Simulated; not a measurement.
# Geometry relaxation of AlCu (part 1 of 2)

The run: geometry relaxation of AlCu (10 atoms in the cell). Method and program: DFT PBEsol, scalar-relativistic, plane waves, PAW, no spin polarisation.

The structure derives from a Materials Project entry. Figures and captions count atoms from 1; the log counts them from 0 in places.

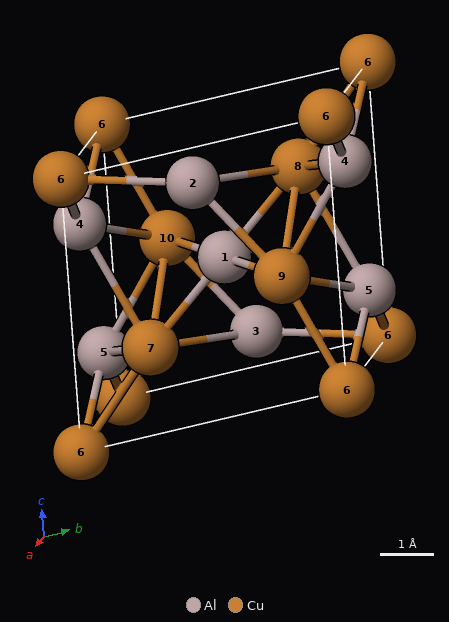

**Figure 1.** The starting structure (ball-and-stick view of the cell of the calculation, seen slightly off an axis; atoms are numbered from 1 in the order of the input). An atom can appear more than once, as a periodic image.

## Key numbers

| quantity | value |
| --- | --- |
| outcome | converged |
| space group (tolerance 0.01 Å) | P-1 (2) |
| electrons treated | 110 |
| free energy | −35568.9344 eV |
| Fermi energy | 12.384 eV |
| gap on the k-point mesh | none (metallic) |
| pressure | 0.00 GPa |
| final volume | 136.04 Å³ |
| largest force (length of the vector) at the end | 0.001 eV/Å |
| final cell | a = 4.059 Å, b = 6.308 Å, c = 6.325 Å, α = 65.41°, β = 71.21°, γ = 71.22° |
| hardware | 2 threads of Arm Neoverse V2, 24 GiB of memory available, shared host |
| wall time | 4.1 min (CPU time 8.3 min) |
| peak memory | 1.3 GiB |

## Input
```yaml
crystal:
  lattice:
    - [4.0557218394, 0.0, 0.0]
    - [2.0103045806, 5.9866617049, 0.0]
    - [2.0213045388, 2.0893196188, 5.616871013]
  atoms:
    - { symbol: Al, position: [0.5, 0.5, 0.5] }
    - { symbol: Al, position: [0.84514971, 0.46048356, 0.84957741] }
    - { symbol: Al, position: [0.15485029, 0.53951644, 0.15042259] }
    - { symbol: Al, position: [0.62316791, 0.99377092, 0.76059171] }
    - { symbol: Al, position: [0.37683209, 0.00622908, 0.23940829] }
    - { symbol: Cu, position: [0.0, 0.0, 0.0] }
    - { symbol: Cu, position: [0.73969721, 0.24150696, 0.27583163] }
    - { symbol: Cu, position: [0.26030279, 0.75849304, 0.72416837] }
    - { symbol: Cu, position: [0.89095358, 0.77254544, 0.44562536] }
    - { symbol: Cu, position: [0.10904642, 0.22745456, 0.55437464] }
basis:
  ecutwfc: 420
kpoints:
  mp_grid: { grid: [10, 6, 6] }
hamiltonian:
  xc: pbesol
scf:
  occupations: { method: gaussian, width: 0.1 }
output:
  forces: true
  stress: true
  eigenvalues: true
  write_density: true
  write_potential: true
  elf: true
  volumetric_format: npy
relax:
  adjacent_minimum: "off"
  f_tol: 0.005
  max_steps: 80
  cell: { stress_tol: 0.05 }
```

Run as:
```bash
dft run input.yaml --threads 2 --pin off --max-ram 5120MiB --backend cpu --events-out ev --progress --plain --runs-dir out
```

## Log
```
Engine: dft, aarch64-unknown-linux-gnu
Pseudopotentials: kind: paw
Pseudopotential: Al, paw, valence charge 3, recommended cutoff 420 eV (normal), Al.paw
Pseudopotential: Cu, paw, valence charge 19, recommended cutoff 420 eV (normal), Cu.paw
Functional definition: PBEsol
  exchange = pbesol_x
  correlation = pbesol_c
Crystal: 10 atoms, lattice volume = 136.379 Å³
Basis set: ecut = 420 eV, 2685 PW (Γ), exchange–correlation on 60×90×90 points (8 copies of the dense FFT grid, shifted against one another)
Bands: 66, of which v1, the nominal top of the filled ones, is band 55 counted from 1 (54 counted from 0)
Symmetry: 2 space group operations
Space group: P-1 (ITA 2), of the structure as read, at distance tolerance 5.1e-5 Å
k-points: 184 of 360
Non-local potential: Al, projectors of the file, l = 0: 2, l = 1: 2, l = 2: 1
Non-local potential: Cu, projectors of the file, l = 0: 3, l = 1: 2, l = 2: 3, l = 3: 1
PAW form: soft (Blöchl's): semilocal exchange-correlation on the pseudo side does not see the compensation charge
PAW frozen core: Al, regenerated for the run's functional, and the local potential with it (the file was generated under x = pbe(κ = 0.804, μ = 0.2195149727645171), c = pbe(β = 0.06672455060314922))
PAW frozen core: Cu, regenerated for the run's functional, and the local potential with it (the file was generated under x = pbe(κ = 0.804, μ = 0.2195149727645171), c = pbe(β = 0.06672455060314922))
PAW one-centre angular grid: Al, 110 points (default); XC on 64 Gauss nodes
PAW one-centre angular grid: Cu, 590 points (default); XC on 64 Gauss nodes
Initial density: superposition of atomic densities (neutral atoms: chi_scale 0, normalization atom), corrected by the library's trained network
Initial wavefunctions: pseudopotential atomic-orbital guess
Functional: x = pbesol(κ = 0.804, μ = 0.12345679012345678), c = pbesol(β = 0.046)
SCF iter   1: F=—  HF=-35568.951247 eV  |F-HF|=—  |Δ(HF+E_count)|=         —  Δρ=1.06e-2  dr2=8.38e-2  ethr=1.77e-3  ⟨swp⟩=6.8  Hψ=48605  notcnv=0  defer=156
preconditioner: auto → Kerker (q_TF=auto, 2.632 Å⁻¹)  [metal: Δε(μ)=0.016 eV  Ē_g=7.574 eV  σ=0.100 eV  W_gap=0.09  n_scr=46 (ndim 8)  ℏωp=26.6 eV  f_vac=0.000  D(μ)=1.91/eV (n_scr^D=6)]
SCF iter   2: F=—  HF=-35568.933170 eV  |F-HF|=—  |Δ(HF+E_count)|=   1.81e-2  Δρ=1.32e-3  dr2=2.67e-3  ethr=7.62e-5  ⟨swp⟩=2.0  Hψ=20778  notcnv=0  defer=678
SCF iter   3: F=—  HF=-35568.932165 eV  |F-HF|=—  |Δ(HF+E_count)|=   1.01e-3  Δρ=1.31e-3  dr2=2.16e-3  ethr=2.43e-6  ⟨swp⟩=2.1  Hψ=16799  notcnv=0  defer=678
SCF iter   4: F=—  HF=-35568.931732 eV  |F-HF|=—  |Δ(HF+E_count)|=   4.33e-4  Δρ=4.65e-4  dr2=3.67e-4  ethr=1.97e-6  ⟨swp⟩=1.2  Hψ=12089  notcnv=0  defer=678
SCF iter   5: F=—  HF=-35568.931665 eV  |F-HF|=—  |Δ(HF+E_count)|=   6.66e-5  Δρ=3.17e-4  dr2=1.24e-4  ethr=3.34e-7  ⟨swp⟩=2.0  Hψ=17039  notcnv=0  defer=678
SCF iter   6: F=—  HF=-35568.931640 eV  |F-HF|=—  |Δ(HF+E_count)|=   2.55e-5  Δρ=7.54e-5  dr2=7.50e-6  ethr=1.13e-7  ⟨swp⟩=2.0  Hψ=18500  notcnv=0  defer=678
SCF iter   7: F=—  HF=-35568.931634 eV  |F-HF|=—  |Δ(HF+E_count)|=   6.13e-6  Δρ=2.55e-5  dr2=1.63e-6  ethr=6.82e-9  ⟨swp⟩=2.0  Hψ=18754  notcnv=0  defer=678
SCF iter   8: F=—  HF=-35568.931633 eV  |F-HF|=—  |Δ(HF+E_count)|=   1.58e-7  Δρ=7.86e-6  dr2=1.81e-7  ethr=1.48e-9  ⟨swp⟩=2.0  Hψ=17426  notcnv=0  defer=678
SCF iter   9: F=-35568.931633 eV  HF=-35568.931633 eV  |F-HF|=6.00e-9  |Δ(HF+E_count)|=   3.02e-8  Δρ=1.71e-6  dr2=5.85e-9  ethr=9.09e-11  ⟨swp⟩=12.2  Hψ=80599  notcnv=0
SCF 1 converged in 9 iterations: F = -35568.931633 eV  dr2 = 5.85e-9
  greatest PAW one-centre occupation: 1.000 electrons in one spin orbital (limit 2), on the Cu atom at site 9 (counted from 0), in its partial waves of l = 0
relax step   1: F+E_penalty+E_count = -35568.93163344 eV  Δ(F+E_penalty+E_count) = +0.000e0 eV  max|allowed force component| = 7.081e-2 eV/Å  Δτ_max = 0.0000 Å  P = -0.254 GPa  Ω = 136.379 Å³  (9 SCF iters, dr2 threshold 1.00e-7 eV, accepted)
Crystal: 10 atoms, lattice volume = 136.164 Å³
Basis set: ecut = 420 eV, 2683 PW (Γ), exchange–correlation on 60×90×90 points (8 copies of the dense FFT grid, shifted against one another)
Initial density: handed on by an earlier stage of this run
Initial wavefunctions: those handed on with the density
iter 1 solved again at ethr=6.52e-7 eV; its pass at ethr=3.10e-3 eV (dr2=7.18e-4 eV) is discarded
SCF iter   1: F=—  HF=-35568.933959 eV  |F-HF|=—  |Δ(HF+E_count)|=         —  Δρ=9.10e-4  dr2=7.37e-4  ethr=6.52e-7  ⟨swp⟩=2.2  Hψ=50709  notcnv=0
preconditioner: auto → Kerker (q_TF=auto, 2.633 Å⁻¹)  [metal: Δε(μ)=0.015 eV  Ē_g=7.628 eV  σ=0.100 eV  W_gap=0.08  n_scr=46 (ndim 8)  ℏωp=26.6 eV  f_vac=0.000  D(μ)=1.84/eV (n_scr^D=6)]
SCF iter   2: F=—  HF=-35568.933768 eV  |F-HF|=—  |Δ(HF+E_count)|=   1.90e-4  Δρ=4.13e-4  dr2=1.63e-4  ethr=6.52e-7  ⟨swp⟩=2.3  Hψ=20557  notcnv=0
SCF iter   3: F=—  HF=-35568.933707 eV  |F-HF|=—  |Δ(HF+E_count)|=   6.10e-5  Δρ=2.12e-4  dr2=4.96e-5  ethr=1.49e-7  ⟨swp⟩=2.0  Hψ=20676  notcnv=0
SCF iter   4: F=—  HF=-35568.933696 eV  |F-HF|=—  |Δ(HF+E_count)|=   1.14e-5  Δρ=4.43e-5  dr2=3.59e-6  ethr=4.51e-8  ⟨swp⟩=2.0  Hψ=17319  notcnv=0
iter 5 did not close the SCF: its close was put off for the readings that it lacked (scf_convergence_deferred on its scf_iter line)
SCF iter   5: F=-35568.933696 eV  HF=-35568.933696 eV  |F-HF|=1.58e-7  |Δ(HF+E_count)|=   3.27e-7  Δρ=6.62e-6  dr2=1.92e-7  ethr=3.26e-9  ⟨swp⟩=2.2  Hψ=15239  notcnv=0
SCF iter   6: F=-35568.933696 eV  HF=-35568.933696 eV  |F-HF|=5.57e-8  |Δ(HF+E_count)|=   4.38e-9  Δρ=5.08e-6  dr2=5.37e-8  ethr=1.74e-10  ⟨swp⟩=6.7  Hψ=75663  notcnv=0
SCF 2 converged in 6 iterations: F = -35568.933696 eV  dr2 = 5.37e-8
relax step   2: F+E_penalty+E_count = -35568.93369563 eV  Δ(F+E_penalty+E_count) = -2.062e-3 eV  max|allowed force component| = 4.470e-2 eV/Å  Δτ_max = 0.0057 Å  P = -0.081 GPa  Ω = 136.164 Å³  energy of the carried Pulay correction = +9.433e-5 eV  (6 SCF iters, dr2 threshold 1.00e-6 eV, accepted)
Crystal: 10 atoms, lattice volume = 136.042 Å³
iter 1 solved again at ethr=8.20e-7 eV; its pass at ethr=3.10e-3 eV (dr2=9.02e-4 eV) is discarded
SCF iter   1: F=—  HF=-35568.934968 eV  |F-HF|=—  |Δ(HF+E_count)|=         —  Δρ=1.10e-3  dr2=9.15e-4  ethr=8.20e-7  ⟨swp⟩=2.7  Hψ=50565  notcnv=0
preconditioner: auto → Kerker (q_TF=auto, 2.633 Å⁻¹)  [metal: Δε(μ)=0.002 eV  Ē_g=7.635 eV  σ=0.100 eV  W_gap=0.01  n_scr=46 (ndim 8)  ℏωp=26.6 eV  f_vac=0.000  D(μ)=1.81/eV (n_scr^D=6)]
SCF iter   2: F=—  HF=-35568.934671 eV  |F-HF|=—  |Δ(HF+E_count)|=   2.97e-4  Δρ=5.88e-4  dr2=2.93e-4  ethr=8.20e-7  ⟨swp⟩=1.0  Hψ=12144  notcnv=0
SCF iter   3: F=—  HF=-35568.934553 eV  |F-HF|=—  |Δ(HF+E_count)|=   1.19e-4  Δρ=2.47e-4  dr2=5.38e-5  ethr=2.66e-7  ⟨swp⟩=2.0  Hψ=21342  notcnv=0
SCF iter   4: F=—  HF=-35568.934530 eV  |F-HF|=—  |Δ(HF+E_count)|=   2.24e-5  Δρ=5.01e-5  dr2=7.27e-6  ethr=4.89e-8  ⟨swp⟩=2.0  Hψ=21367  notcnv=0
SCF iter   5: F=—  HF=-35568.934529 eV  |F-HF|=—  |Δ(HF+E_count)|=   1.13e-6  Δρ=1.86e-5  dr2=7.50e-7  ethr=6.61e-9  ⟨swp⟩=2.0  Hψ=15194  notcnv=0
SCF iter   6: F=-35568.934529 eV  HF=-35568.934529 eV  |F-HF|=7.47e-8  |Δ(HF+E_count)|=   1.36e-7  Δρ=7.38e-6  dr2=6.93e-8  ethr=1.24e-10  ⟨swp⟩=9.1  Hψ=76585  notcnv=0
SCF 3 converged in 6 iterations: F = -35568.934529 eV  dr2 = 6.93e-8
relax step   3: F+E_penalty+E_count = -35568.93452878 eV  Δ(F+E_penalty+E_count) = -8.331e-4 eV  max|allowed force component| = 5.059e-3 eV/Å  Δτ_max = 0.0083 Å  P = +0.007 GPa  Ω = 136.042 Å³  energy of the carried Pulay correction = +1.476e-4 eV  (6 SCF iters, dr2 threshold 1.37e-7 eV, accepted)
Crystal: 10 atoms, lattice volume = 136.045 Å³
iter 1 solved again at ethr=8.16e-9 eV; its pass at ethr=3.10e-3 eV (dr2=8.98e-6 eV) is discarded
SCF iter   1: F=—  HF=-35568.934537 eV  |F-HF|=—  |Δ(HF+E_count)|=         —  Δρ=1.13e-4  dr2=9.11e-6  ethr=8.16e-9  ⟨swp⟩=2.1  Hψ=48328  notcnv=0
preconditioner: auto → Kerker (q_TF=auto, 2.633 Å⁻¹)  [metal: Δε(μ)=0.010 eV  Ē_g=7.636 eV  σ=0.100 eV  W_gap=0.06  n_scr=46 (ndim 8)  ℏωp=26.6 eV  f_vac=0.000  D(μ)=1.81/eV (n_scr^D=6)]
SCF iter   2: F=—  HF=-35568.934542 eV  |F-HF|=—  |Δ(HF+E_count)|=   4.40e-6  Δρ=6.25e-5  dr2=3.01e-6  ethr=8.16e-9  ⟨swp⟩=1.0  Hψ=12144  notcnv=0
SCF iter   3: F=—  HF=-35568.934540 eV  |F-HF|=—  |Δ(HF+E_count)|=   1.44e-6  Δρ=8.95e-6  dr2=1.06e-7  ethr=2.74e-9  ⟨swp⟩=2.0  Hψ=21289  notcnv=0
SCF iter   4: F=—  HF=-35568.934540 eV  |F-HF|=—  |Δ(HF+E_count)|=   1.35e-8  Δρ=6.11e-6  dr2=3.82e-8  ethr=9.62e-11  ⟨swp⟩=2.0  Hψ=21238  notcnv=0
SCF iter   5: F=—  HF=-35568.934540 eV  |F-HF|=—  |Δ(HF+E_count)|=   9.62e-9  Δρ=2.10e-6  dr2=5.92e-9  ethr=3.47e-11  ⟨swp⟩=2.8  Hψ=18548  notcnv=0
SCF iter   6: F=-35568.934540 eV  HF=-35568.934540 eV  |F-HF|=3.64e-10  |Δ(HF+E_count)|=   1.57e-9  Δρ=4.22e-7  dr2=3.74e-10  ethr=1.45e-12  ⟨swp⟩=6.3  Hψ=60892  notcnv=0
SCF 4 converged in 6 iterations: F = -35568.934540 eV  dr2 = 3.74e-10
relax step   4: F+E_penalty+E_count = -35568.93454033 eV  Δ(F+E_penalty+E_count) = -1.155e-5 eV  max|allowed force component| = 8.720e-4 eV/Å  Δτ_max = 0.0008 Å  P = +0.003 GPa  Ω = 136.045 Å³  energy of the carried Pulay correction = +1.465e-4 eV  (6 SCF iters, dr2 threshold 1.60e-9 eV, accepted)
Initial wavefunctions: pseudopotential atomic-orbital guess (no wavefunctions were taken with the density)
iter 1 solved again at ethr=2.47e-7 eV; its pass at ethr=3.10e-3 eV (dr2=2.72e-4 eV) is discarded
SCF iter   1: F=—  HF=-35568.934393 eV  |F-HF|=—  |Δ(HF+E_count)|=         —  Δρ=5.79e-5  dr2=9.85e-8  ethr=2.47e-7  ⟨swp⟩=3.0  Hψ=75820  notcnv=0
eigensolver tolerance schedule: the retry pair's looser diagonalisation over-reported the residual by 2761.88 of it (diagonalisation noise at 0.28 of the residual, at the tolerance the schedule requests for it); recorded, not acted on — ethr = c·dr2/N_el stays at c = 1.0e-1
SCF iter   2: F=—  HF=-35568.934400 eV  |F-HF|=—  |Δ(HF+E_count)|=   6.69e-6  Δρ=2.94e-5  dr2=2.76e-8  ethr=8.96e-11  ⟨swp⟩=2.8  Hψ=22792  notcnv=0
SCF iter   3: F=—  HF=-35568.934399 eV  |F-HF|=—  |Δ(HF+E_count)|=   3.44e-7  Δρ=2.65e-6  dr2=3.11e-9  ethr=2.50e-11  ⟨swp⟩=2.1  Hψ=17910  notcnv=0
iter 4 did not close the SCF: its close was put off for the readings that it lacked (scf_convergence_deferred on its scf_iter line)
SCF iter   4: F=-35568.934399 eV  HF=-35568.934399 eV  |F-HF|=4.37e-11  |Δ(HF+E_count)|=   1.98e-9  Δρ=2.20e-7  dr2=4.77e-11  ethr=2.82e-12  ⟨swp⟩=2.0  Hψ=17886  notcnv=0
iter 5 did not close the SCF: its close was put off for the readings that it lacked (scf_convergence_deferred on its scf_iter line)
SCF iter   5: F=-35568.934399 eV  HF=-35568.934399 eV  |F-HF|=7.28e-12  |Δ(HF+E_count)|=  7.28e-12  Δρ=9.52e-8  dr2=6.86e-12  ethr=1.00e-12  ⟨swp⟩=1.0  Hψ=12144  notcnv=0
iter 6 did not close the SCF: its close was put off for the readings that it lacked (scf_convergence_deferred on its scf_iter line)
SCF iter   6: F=-35568.934399 eV  HF=-35568.934399 eV  |F-HF|=2.18e-11  |Δ(HF+E_count)|=  1.46e-11  Δρ=4.80e-8  dr2=2.44e-12  ethr=1.00e-12  ⟨swp⟩=1.0  Hψ=12144  notcnv=0
iter 7 did not close the SCF: its close was put off for the readings that it lacked (scf_convergence_deferred on its scf_iter line)
SCF iter   7: F=-35568.934399 eV  HF=-35568.934399 eV  |F-HF|=7.28e-12  |Δ(HF+E_count)|=  2.18e-11  Δρ=2.60e-8  dr2=6.61e-13  ethr=1.00e-12  ⟨swp⟩=1.0  Hψ=12144  notcnv=0
SCF iter   8: F=-35568.934399 eV  HF=-35568.934399 eV  |F-HF|=1.46e-11  |Δ(HF+E_count)|=  7.28e-12  Δρ=6.59e-9  dr2=1.05e-13  ethr=1.00e-12  ⟨swp⟩=3.2  Hψ=42090  notcnv=0
SCF 5 converged in 8 iterations: F = -35568.934399 eV  dr2 = 1.05e-13
relax step   5: F+E_penalty+E_count = -35568.93439937 eV  Δ(F+E_penalty+E_count) = +1.410e-4 eV  max|allowed force component| = 8.799e-4 eV/Å  Δτ_max = 0.0000 Å  P = +0.003 GPa  Ω = 136.045 Å³  stress off target by 6.60e-3 GPa  SCF on the basis re-selected at this cell (its energy is not comparable with the rows above)  (8 SCF iters)
```

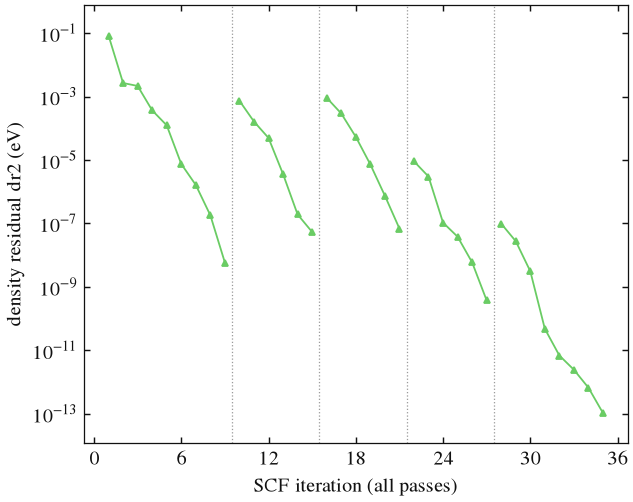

**Figure 2.** Convergence of the self-consistent field: density residual dr2 against the SCF iteration. The dotted lines part the SCF passes of the relaxation: geometry steps, rejected trials and re-solves on a re-selected basis. The 5 passes take 6 to 9 iterations each, 35 in all.

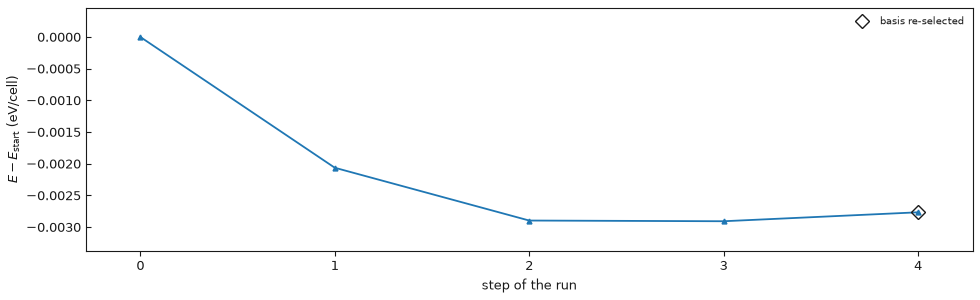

**Figure 3.** Progress of the relaxation, step by step (the first geometry is step 0 here and step 1 in the log). After 3 geometry steps the energy has fallen by 2.9 meV per cell of the calculation. Largest force component: 0.071 eV/Å at the start, 0.00088 eV/Å at the end. The pressure goes from −0.25 to 0.00 GPa. The largest moves relative to the cell, 0.015 Å, are those of Cu7 and Cu8. Largest moves by element: Cu 0.015 Å, Al 0.007 Å. A last SCF at the same geometry on a re-selected plane-wave basis shifts the energy by +0.1 meV per cell of the calculation. (Atoms are counted from 1 in the order of the input.)
